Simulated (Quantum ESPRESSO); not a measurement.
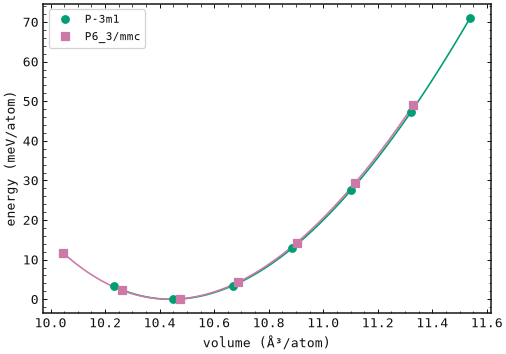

How it was computed, with Quantum ESPRESSO 7.5: plane-wave DFT, collinear spins; energies at scaled volumes of the given cell, shape and fractions fixed, counted from the fit's minimum, third-order Birch-Murnaghan fit. Level: PBEsol, collinear spin.

occupations Fermi–Dirac; smearing width 0.05 eV; potentials GBRV 1.5 PBEsol; wave cutoff 761.9 eV; density cutoff 6095 eV.

**Figure.** Energy against volume, with one curve for each structure, for Co. Each energy curve has its own zero, so the curves don't rank the structures.

Settings that differ: P-3m1: k mesh 12×12×7; P6_3/mmc: k mesh 12×12×4.

The fitted equilibrium volumes, smallest first, are P6_3/mmc 10.437, P-3m1 10.443 Å³/atom. The fitted bulk moduli, smallest first, are P-3m1 237.0, P6_3/mmc 238.5 GPa.

Limits of the calculation: the atomic fractions, and in a volume scan the shape, are frozen while scaling, which makes layered, chain and framework solids too stiff.

One of the inputs:
```
&CONTROL
  calculation = 'scf'
  prefix = 'pwscf'
  outdir = './tmp'
  pseudo_dir = './pseudo'
  tprnfor = .true.
  tstress = .true.
  disk_io = 'nowf'
/
&SYSTEM
  ibrav = 0
  nat = 4
  ntyp = 1
  ecutwfc = 56
  ecutrho = 448
  nbnd = 48
  occupations = 'smearing'
  smearing = 'fd'
  degauss = 0.00367493
  nspin = 2
  starting_magnetization(1) = 0.1176
/
&ELECTRONS
  conv_thr = 8d-10
  electron_maxstep = 120
  mixing_beta = 0.3
/
ATOMIC_SPECIES
Co    58.9332 co_pbesol_v1.2.uspp.F.UPF
CELL_PARAMETERS angstrom
   2.4705617809    0.0000000000    0.0000000000
  -1.2352808905    2.1395692639    0.0000000000
   0.0000000000    0.0000000000    8.0882338000
ATOMIC_POSITIONS crystal
Co     0.6666666667    0.3333333333    0.7500000000
Co     0.0000000000    0.0000000000    0.5000000000
Co     0.3333333333    0.6666666667    0.2500000000
Co     0.0000000000    0.0000000000    0.0000000000
K_POINTS automatic
12 12 4 0 0 0
```

Run as:
```bash
OMP_NUM_THREADS=1 mpirun -n 2 pw.x -nk 2 -in pw.in > pw.out
```

Of two timed runs behind this (PBEsol equation of state; inputs of 2 to 4 atoms), the shorter took 3.4 min of wall time and the longer 18 min, on 2 MPI ranks of Arm Neoverse V1 or Intel Xeon 6975P-C (Granite Rapids). The hosts were shared with other jobs.
